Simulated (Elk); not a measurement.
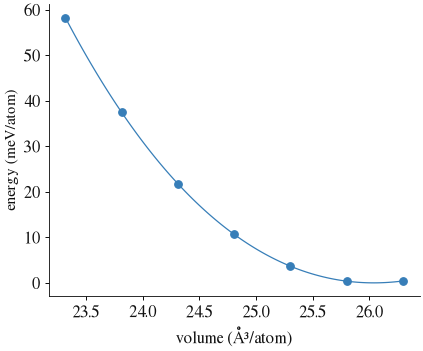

The plot gives the computed energy against volume.

Method: all-electron LAPW DFT, no spin polarisation; energies at scaled volumes of the given cell, shape and fractions fixed, counted from the fit's minimum, third-order Birch-Murnaghan fit (Elk 11.2.3 (patched build)). Level: PBE.

### For which of these solids was it computed?
A. ZnPt, P4/mmm (No. 123)
B. CdS, F-43m (No. 216)
C. Li, P6_3/mmc (No. 194)
D. ScCu, Pm-3m (No. 221)

B, CdS: energy from 0.38 meV/atom to 58.28 meV/atom, V0 26.04 Å³/atom, B0 53.6 GPa. The others give: ScCu, energy from 0.02 meV/atom to 20.37 meV/atom, V0 17.29 Å³/atom, B0 88.8 GPa; ZnPt, energy from 0.28 meV/atom to 49.45 meV/atom, V0 14.6 Å³/atom, B0 174 GPa; Li, energy from 0.04 meV/atom to 10.74 meV/atom, V0 20.2 Å³/atom, B0 13.9 GPa.

For Li, limits of the calculation: the atomic fractions, and in a volume scan the shape, are frozen while scaling, which makes layered, chain and framework solids too stiff.

For ZnPt, limits of the calculation: spin-orbit coupling left out, heavy elements; the atomic fractions, and in a volume scan the shape, are frozen while scaling, which makes layered, chain and framework solids too stiff.

Wall time of the runs with 2 atoms in the input: PBE single point (3 runs), 3 to 6.6 min each; PBE equation of state, 9.6 min. They ran on 4 threads of Arm Neoverse V1 or Arm Neoverse V2. Launch command: `OMP_NUM_THREADS=4 elk`. The times give a sense of scale, and aren't a controlled comparison. The hosts were shared, so the times are rough.
